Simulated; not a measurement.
System: YHg, space group Pm-3m (No. 221).

Starting cell:
```
CELL_PARAMETERS angstrom
3.68200 0.00000 0.00000
0.00000 3.68200 0.00000
0.00000 0.00000 3.68200
ATOMIC_POSITIONS crystal
Y 0.50000 0.50000 0.50000
Hg 0.00000 0.00000 0.00000
```

One of the inputs:
```
crystal:
  lattice:
    - [3.682, 0.0, 0.0]
    - [0.0, 3.682, 0.0]
    - [0.0, 0.0, 3.682]
  atoms:
    - { symbol: "Y", position: [0.5, 0.5, 0.5] }
    - { symbol: Hg, position: [0.0, 0.0, 0.0] }
kpoints:
  mp_grid: { grid: [11, 11, 11] }
  band_path:
    path:
      - [0.0, 0.0, 0.0]
      - [0.0, 0.5, 0.0]
      - [0.5, 0.5, 0.0]
      - [0.0, 0.0, 0.0]
      - [0.5, 0.5, 0.5]
      - [0.0, 0.5, 0.0]
      - [0.5, 0.5, 0.5]
      - [0.5, 0.5, 0.0]
    npoints: 8
scf:
  occupations: { method: fermi_dirac, width: 0.08 }
hamiltonian:
  xc: pbe
  pseudopotentials: { kind: all_electron, lapw: { basis_error: 0.00025 } }
output:
  forces: true
  stress: true
  eigenvalues: true
  populations: true
  dos: { projected: true, de: 0.2, e_range: [-14, 8] }
```

Run as:
```bash
dft run input.yaml --threads 1 --pin off --max-ram 2048MiB --backend cpu --events-out ev --progress --plain --runs-dir out
```

Method: periodic Kohn-Sham DFT of a crystal at fixed atoms, scaled to the stated factor times the given cell; pressure positive in compression, energy less spherical unpolarised free atoms. Level: PBE, no spin-orbit coupling.

```csv
setting,value
method,all-electron LAPW
relativity,scalar
k mesh,11×11×11
occupations,Fermi–Dirac
smearing width,0.08 eV
basis error target,0.25 (meV/atom)
nucleus,Gaussian
```

V(given) is 24.96 Å³/atom.

Describe the result: the energy less free atoms and pressure against V/V(given). The V/V(given) takes the values 0.941, 0.970, 1.000, 1.030, 1.060.

A third-order Birch–Murnaghan fit gives V0 = 25.88 Å³/atom, B0 = 65.4 GPa and B′ = 4.6. The energy less free atoms is −2.8656 eV/atom at V/V(given) 0.941 and −2.9175 eV/atom at 1.060; the lowest computed point is at V/V(given) 1.030 (−2.9198 eV/atom), and no other minimum shows among the points. The pressure falls from 7.937 GPa at V/V(given) 0.941 to −1.372 GPa at 1.060, and changes sign near 1.037.

```tsv
V/V(given)	energy less free atoms (eV/atom)	pressure (GPa)
0.941	-2.8656	7.937
0.970	-2.8953	5.062
1.000	-2.9130	2.565
1.030	-2.9198	0.437
1.060	-2.9175	-1.372
```

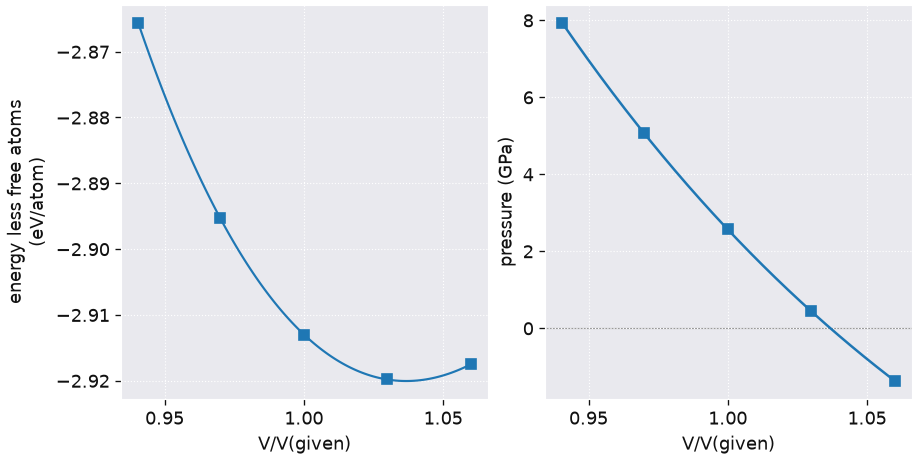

Note: no spin-orbit coupling on heavy atoms.

Cost: 5 timed runs behind this (inputs of 2 atoms) needed 29 to 38 s of wall time each (median 29 s), on one thread (processor not recorded). The program was a development build.
